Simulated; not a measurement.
# A series of single points on Ta2O5

System: Ta2O5 (I-42m, 7 atoms in the cell).
Method: DFT r2SCAN, scalar-relativistic, plane waves, PAW, no spin polarisation.

The 7 runs differ only in the geometry, by a shift of atoms along one path in a fixed cell. The shift s is measured from run 4: O7 moves along the Cartesian direction (−0.26, −0.26, 0.93), and O4, O5 and O6 with it in fixed proportion. The structure derives from a Materials Project entry.

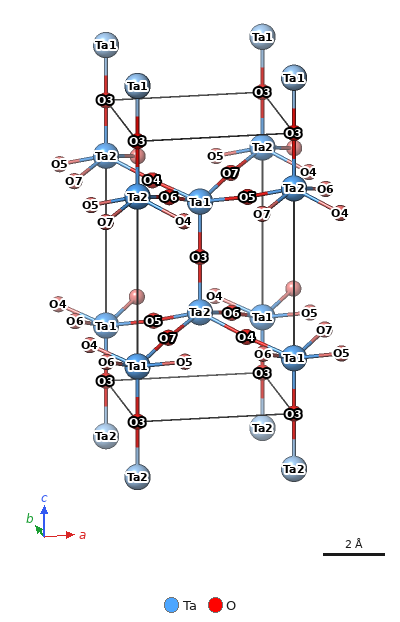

Figure 1. The structure of run 4 (ball-and-stick view of the cell 2 times as large as that of the calculation, set on its symmetry axes, seen slightly off an axis; neighbours outside the cell are drawn fainter; atoms are numbered from 1 in the order of the input). An atom can appear more than once, as a periodic image.

**Input of run 4**
```yaml
crystal:
  lattice:
    - [-2.6235558931, 2.6235558931, 4.7757106043]
    - [2.6235558931, -2.6235558931, 4.7757106043]
    - [2.6235558931, 2.6235558931, -4.7757106043]
  atoms:
    - { symbol: Ta, position: [0.1972472311, 0.1972472311, 0.0] }
    - { symbol: Ta, position: [0.8027527689, 0.8027527689, 0.0] }
    - { symbol: O, position: [0.0, 0.0, 0.0] }
    - { symbol: O, position: [0.4969627878, -0.0095864771, 0.0] }
    - { symbol: O, position: [-0.0095864771, 0.4969627878, 0.0] }
    - { symbol: O, position: [0.0095864771, 0.0095864771, 0.5065492649] }
    - { symbol: O, position: [0.5030372122, 0.5030372122, 0.4934507351] }
basis:
  ecutwfc: 500
kpoints:
  mp_grid: { grid: [8, 8, 8] }
hamiltonian:
  xc: r2scan
scf:
  occupations: { method: gaussian, width: 0.05 }
output:
  forces: true
  stress: true
  eigenvalues: true
```

Command:
```bash
dft run input.yaml --threads 2 --pin off --max-ram 5120MiB --backend cpu --events-out ev --progress --plain --runs-dir out
```

Lattice vectors (Å) and fractional positions of run 4:
```
  -2.623556    2.623556    4.775711
   2.623556   -2.623556    4.775711
   2.623556    2.623556   -4.775711
Ta  0.197247  0.197247  0.000000
Ta  0.802753  0.802753 -0.000000
O   0.000000  0.000000  0.000000
O   0.496963 -0.009586 -0.000000
O  -0.009586  0.496963  0.000000
O   0.009586  0.009586  0.506549
O   0.503037  0.503037  0.493451
```

Run 2 differs from it as follows:
```diff
-    - { symbol: O, position: [0.4969627878, -0.0095864771, 0.0] }
-    - { symbol: O, position: [-0.0095864771, 0.4969627878, 0.0] }
-    - { symbol: O, position: [0.0095864771, 0.0095864771, 0.5065492649] }
-    - { symbol: O, position: [0.5030372122, 0.5030372122, 0.4934507351] }
+    - { symbol: O, position: [0.5060744243, 0.0191729542, 0.0] }
+    - { symbol: O, position: [0.0191729542, 0.5060744243, 0.0] }
+    - { symbol: O, position: [-0.0191729542, -0.0191729542, 0.4869014701] }
+    - { symbol: O, position: [0.4939255757, 0.4939255757, 0.5130985299] }
```

**Results, with one run withheld**

```tsv
run	shift s of O7 (Å)	free energy per atom, from the lowest run given (meV)	pressure (GPa)	gap on the mesh (eV)	force along the path (eV/Å)
1	−0.3250	0.00	−3.51	2.40	−0.803
2	−0.1950	?	?	?	?
3	−0.0325	25.56	−0.06	2.16	0.260
4	0.0000	23.78	−0.24	2.17	0.502
5	0.0975	13.04	−1.44	2.26	0.956
6	0.1300	8.52	−2.04	2.30	0.980
7	0.1625	4.05	−2.74	2.35	0.930
```

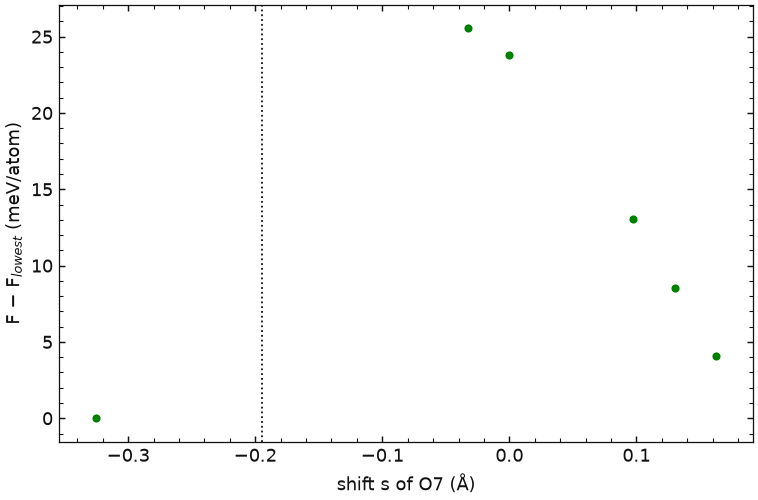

Figure 2. Free energy per atom of the runs given; the dotted line marks run 2.

What should run 2 give?

A cubic polynomial in the coordinate, fitted to the 6 runs given, misses them by at most 0.27 meV per atom. With x = s − 0.0054, it reads F = 23.071 − 83.412 x − 314.72 x² + 451.28 x³ (meV per atom). At run 2 it gives 23.52 meV per atom, and the run itself gives 17.29. The slope of the fit gives a force −dF/ds of −0.680 eV/Å along the path (summed over the atoms that move), and the printed forces give −0.862 eV/Å. The fit has no minimum inside this range. The fit misses that run by 6.23 meV per atom. The gap on the mesh lies between 2.16 eV (run 3) and 2.40 eV (run 1); run 2 has 2.22 eV. These are gaps of this functional on this mesh, which can miss the band edges; they aren't the measured gap.

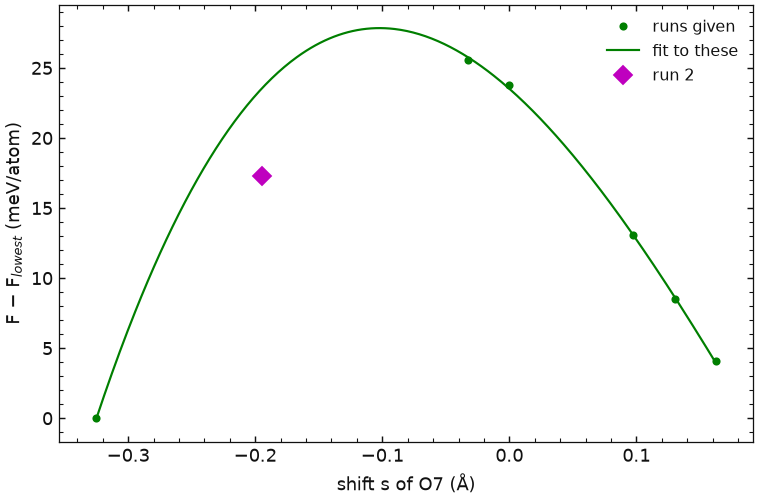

Figure 3. The fit and the withheld run.

**Output, shortened to warnings, some set-up lines, iterations and results (run 2)**
```
Basis set: ecut = 500 eV, 3321 PW (Γ), exchange–correlation on 180×180×180 points (64 copies of the dense FFT grid, shifted against one another)
Symmetry: 8 space group operations
k-points: 59 of 512 (time reversal used)
Initial density: superposition of atomic densities (neutral atoms: chi_scale 0, normalization atom), corrected by the library's trained network
[...]
SCF iter   1: F=—  HF=-22738.924960 eV  |F-HF|=—  |Δ(HF+E_count)|=         —  Δρ=9.58e-3  dr2=1.28e-1  dr2_τ=4.69e-1  ethr=1.77e-3  ⟨swp⟩=6.0  Hψ=8505  notcnv=0
SCF iter   2: F=—  HF=-22739.001986 eV  |F-HF|=—  |Δ(HF+E_count)|=   7.70e-2  Δρ=5.17e-3  dr2=1.23e-2  dr2_τ=7.48e-3  ethr=2.28e-4  ⟨swp⟩=2.2  Hψ=4014  notcnv=0  defer=130
SCF iter   3: F=—  HF=-22739.004698 eV  |F-HF|=—  |Δ(HF+E_count)|=   2.71e-3  Δρ=2.40e-3  dr2=4.49e-3  dr2_τ=4.49e-4  ethr=2.20e-5  ⟨swp⟩=2.2  Hψ=3125  notcnv=0  defer=71
SCF iter   4: F=—  HF=-22739.005789 eV  |F-HF|=—  |Δ(HF+E_count)|=   1.09e-3  Δρ=2.95e-4  dr2=1.64e-4  dr2_τ=8.69e-6  ethr=8.02e-6  ⟨swp⟩=2.2  Hψ=3130  notcnv=0  defer=71
SCF iter   5: F=—  HF=-22739.005978 eV  |F-HF|=—  |Δ(HF+E_count)|=   1.89e-4  Δρ=1.78e-4  dr2=5.14e-5  dr2_τ=3.80e-6  ethr=2.93e-7  ⟨swp⟩=2.0  Hψ=3002  notcnv=0  defer=71
SCF iter   6: F=—  HF=-22739.006116 eV  |F-HF|=—  |Δ(HF+E_count)|=   1.39e-4  Δρ=1.12e-4  dr2=1.60e-5  dr2_τ=1.78e-6  ethr=9.17e-8  ⟨swp⟩=2.0  Hψ=3005  notcnv=0  defer=71
SCF iter   7: F=—  HF=-22739.006119 eV  |F-HF|=—  |Δ(HF+E_count)|=   2.22e-6  Δρ=2.75e-5  dr2=1.31e-6  dr2_τ=7.52e-8  ethr=2.86e-8  ⟨swp⟩=2.0  Hψ=3086  notcnv=0  defer=71
SCF iter   8: F=-22739.006120 eV  HF=-22739.006120 eV  |F-HF|=7.74e-8  |Δ(HF+E_count)|=   8.92e-7  Δρ=6.36e-6  dr2=5.56e-8  dr2_τ=4.48e-9  ethr=1.79e-10  ⟨swp⟩=7.8  Hψ=9768  …
SCF 1 converged in 8 iterations: F = -22739.006120 eV  dr2 = 5.56e-8
SCF converged after 8 iterations
Free energy (F): -22739.006120 eV
Harris-Foulkes:  -22739.006120 eV  (|F-HF|=7.74e-8)
Internal energy: -22739.006120 eV  (E = F + TS)
E sigma→0 (E₀):  -22739.006120 eV
Fermi energy:    5.066471 eV
--- Per-component energies (eV) ---
  E_band       = -784.379789
  E_kinetic    = 1605.094574
  E_local      = -5699.121037  (includes V_loc(G=0)·N_el)
  E_nonlocal   = 267.445198
  E_hartree    = 2189.580279
  E_xc         = -771.132175
  E_vxc        = -966.672307  (∫ρ·V_xc dr)
  E_paw        = -17647.307545  (= ΣΔE_a)
  E_vpaw       = -427.397452  (= ΣTr[D̂ρ^β])
  E_aug_tail   = 0.005221  (compensation charges beyond the density's cutoff)
  E_vtau       = 57.114178  (kinetic-family band-sum trace: ∫τ·v_τ [+ j·A + Jᵃ·Aᵃ] dr)
  E_ewald      = -2681.898370
  E_core_change = -1.672265  (= ΣΔE_core)
  E_smearing   = -0.000000  (= −TS)
  E_closure    = 0.000000  (closes the sum)
  Σ components = -22739.006120   (vs F -22739.006120, Δ=0.00e0)
--- Forces (eV/Å), atoms counted from 1 ---
  atom   1  Ta    -0.00000000    -0.00000000     0.23595454
  atom   2  Ta     0.00000000    -0.00000000    -0.23595454
  atom   3  O      0.00000000    -0.00000000     0.00000000
  atom   4  O      0.06513647    -0.06513647     0.19529522
  atom   5  O     -0.06513647     0.06513647     0.19529522
  atom   6  O     -0.06513647    -0.06513647    -0.19529522
  atom   7  O      0.06513647     0.06513647    -0.19529522
  max |Σ_I F_I| component: 5.55e-17 eV/Å
--- Stress (GPa, compression-positive) ---
       -1.385995       0.000000       0.000000
        0.000000      -1.385995      -0.000000
        0.000000      -0.000000      -0.026978
  P = ⅓ Tr σ = -0.9330 GPa (-9.330 kbar)
```

Notes: Spin–orbit coupling is left out, which matters for Ta.

Timing: 7 timed runs behind this (r2SCAN single point; inputs of 7 atoms) needed 6.9 to 7.8 s of wall time each (median 7.1 s), on 2 threads of AMD EPYC 9R45 (Zen 5). The hosts were shared, so the times are rough. The program was a development build.
